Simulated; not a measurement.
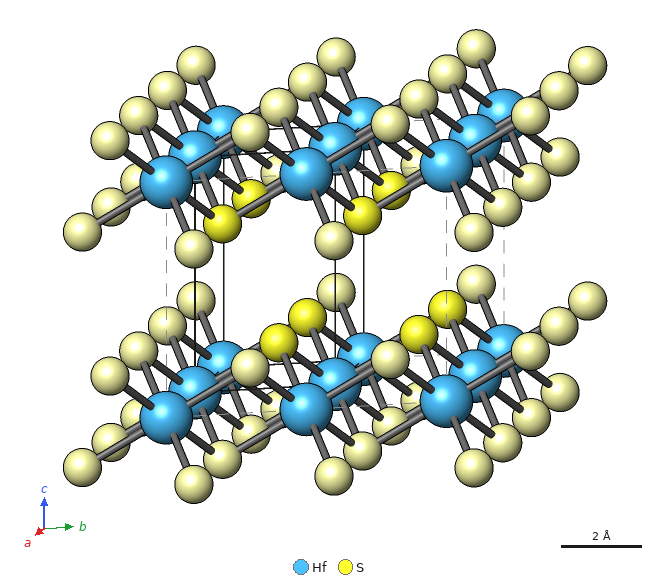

View slightly off an axis, drawn as a ball-and-stick model. The solid box is one simulation cell, and 2×2×1 cells are shown. Bonded atoms from the next cells complete the picture, in fainter colours.

This input was run:
```yaml
crystal:
  lattice:
    - [3.7261789975, 0.0, 0.0]
    - [-1.8630894988, 3.2269656709, 0.0]
    - [0.0, 0.0, 6.0178363158]
  atoms:
    - { symbol: Hf, position: [0.0, 0.0, 0.0] }
    - { symbol: S, position: [0.6666666667, 0.3333333333, 0.7760871229] }
    - { symbol: S, position: [0.3333333333, 0.6666666667, 0.2239128771] }
basis:
  ecutwfc: 420
kpoints:
  mp_grid: { grid: [9, 9, 6] }
hamiltonian:
  xc: pbe
scf:
  occupations: { method: gaussian, width: 0.02 }
output:
  forces: true
  stress: true
  eigenvalues: true
```

Setup: unnamed code, DFT PBE, scalar-relativistic, plane waves, PAW; E_cut = 420 eV, a 9×9×6 grid in reciprocal space, Gaussian smearing of 0.02 eV, no spin polarisation.

> What does the calculation say: metal or gapped?

A semiconductor at this level, with a gap of 1.41 eV on the k-mesh (the true edges may lie between mesh points, so the gap can be somewhat smaller).

> Would the cell expand or shrink if it could?

The computed pressure is 1.6 GPa (compressed: it would expand). The stress isn't hydrostatic: its largest component is 4.7 GPa in size.

Origin of the cell: a structure listed in the Materials Project. The cell was then strained or its atoms displaced on purpose. A calculation with the program used it as input.

At this level of theory the cell isn't at rest (forces up to 0.7 eV/Å), so its distances can differ from those at equilibrium, the more so the softer the solid.

The PBE single point behind this (3 atoms in its input) took 6.4 s of wall time on one thread (processor not recorded). The program was a development build.
